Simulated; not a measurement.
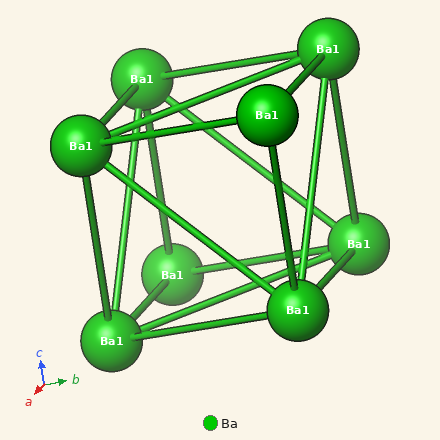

The system is Ba (Fm-3m, No. 225; 1 atom in the cell); the picture shows the reference structure. 
- The energy is mapped over volume and the cell's shape.
- First axis: volume per atom. Second axis: length along [111] over the lengths across it, relative to the cubic cell.
- Nothing is relaxed (symmetry fixes all fractional coordinates).
- The scan uses a 7 × 9 grid.
- Points are written as (first, second).
- Energies are in meV/atom, from the lowest grid point.
- Theory: DFT PBEsol, scalar-relativistic, plane waves, PAW. Settings: cutoff 420 eV, k-mesh 14×14×14, gaussian smearing 0.15 eV, no spin polarisation.

Its coordinates:

```xyz
1
Lattice="0.0000 3.0814 3.0814 3.0814 0.0000 3.0814 3.0814 3.0814 0.0000" Properties=species:S:1:pos:R:3 pbc="T T T"
Ba    0.0000    0.0000    0.0000
```

The input of one point:

```yaml
crystal:
  lattice:
    - [0.0, 3.081448199, 3.081448199]
    - [3.081448199, 0.0, 3.081448199]
    - [3.081448199, 3.081448199, 0.0]
  atoms:
    - { symbol: Ba, position: [0.0, 0.0, 0.0] }
basis:
  ecutwfc: 420
kpoints:
  mp_grid: { grid: [14, 14, 14] }
hamiltonian:
  xc: pbesol
  pseudopotentials: { kind: paw }
scf:
  occupations: { method: gaussian, width: 0.15 }
output:
  forces: true
  stress: true
  eigenvalues: true
  write_density: true
  write_potential: true
  elf: true
  volumetric_format: npy
```

Range: volume per atom from 51.50 to 65.54 Å³; length along [111] over the lengths across it, relative to the cubic cell from 0.452 to 2.211.

What landscape does the calculation give?

Answer. The lowest grid point is at (58.52 Å³, 1.000) [fcc]. The highest grid point, (51.50 Å³, 2.211), lies 1464 meV/atom above the lowest.

```tsv
second ↓, first →	51.50	53.84	56.18	58.52	60.86	63.20	65.54
2.211	1464	1395	1334	1278	1228	1182	1139
1.813	950	902	859	821	789	760	735
1.487	470	441	419	403	391	383	378
1.219	139	122	111	106	105	109	117
1.000	25	11	3	0	2	9	19
0.820	109	93	83	79	80	86	95
0.672	228	213	205	203	206	213	223
0.551	281	272	270	273	280	291	304
0.452	278	271	269	272	280	290	304
```

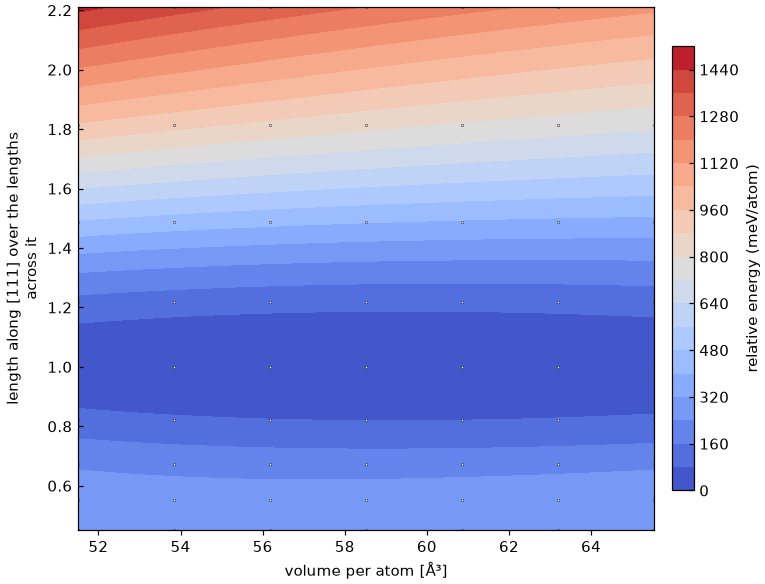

The picture shows filled contours, dots at the grid points. Between grid points the surface is interpolated.

Each point was launched as `dft run input.yaml --threads 1 --pin off --max-ram 2048MiB --backend cpu --events-out ev --progress --plain --runs-dir out`. The whole map (63 points run) took 18 min on 1 thread of Arm Neoverse N1, on a shared host.
